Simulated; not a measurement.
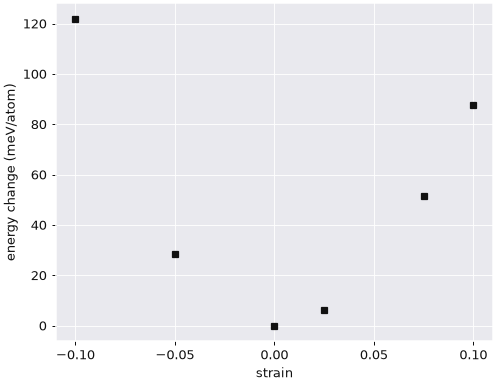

Computed with an electronic-structure code: homogeneous strain of a crystal along one Voigt pattern with engineering shear, fractional coordinates fixed, by plane-wave density functional theory with PAW datasets, free energies less that of the undisturbed cell; scalar-relativistic. Level: PBEsol, collinear spin.

- wave cutoff: 420 eV
- k mesh: 30×30×30
- occupations: Gaussian
- smearing width: 0.15 eV
- k shift: (0, 0, 0) (mesh steps)
- start: relaxed
- strain pattern: (1, 0, 0, 0, 0, 0) (xx yy zz yz xz xy with engineering shear)

Starting cell:
```xyz
1
Lattice="0.0000 1.7316 1.7316 1.7316 0.0000 1.7316 1.7316 1.7316 0.0000" Properties=species:S:1:pos:R:3 pbc="T T T"
Ni    0.0000    0.0000    0.0000
```

Caption: Energy change against strain for Ni, space group Fm-3m (No. 225).

The energy rises on both sides of the starting structure, which is therefore the lowest of these points. The energy change is 122 meV/atom at strain −0.100 and 88 meV/atom at 0.100; the lowest computed point is at strain 0.000 (0 meV/atom).

Limits of the calculation: state may not be the lowest.

Run times: 6 of the runs behind this (PBEsol single point) needed 16 to 49 s of wall time each (median 44 s), on one thread of Intel Xeon Platinum 8488C (Sapphire Rapids). The hosts were shared with other jobs. The program was a development build.
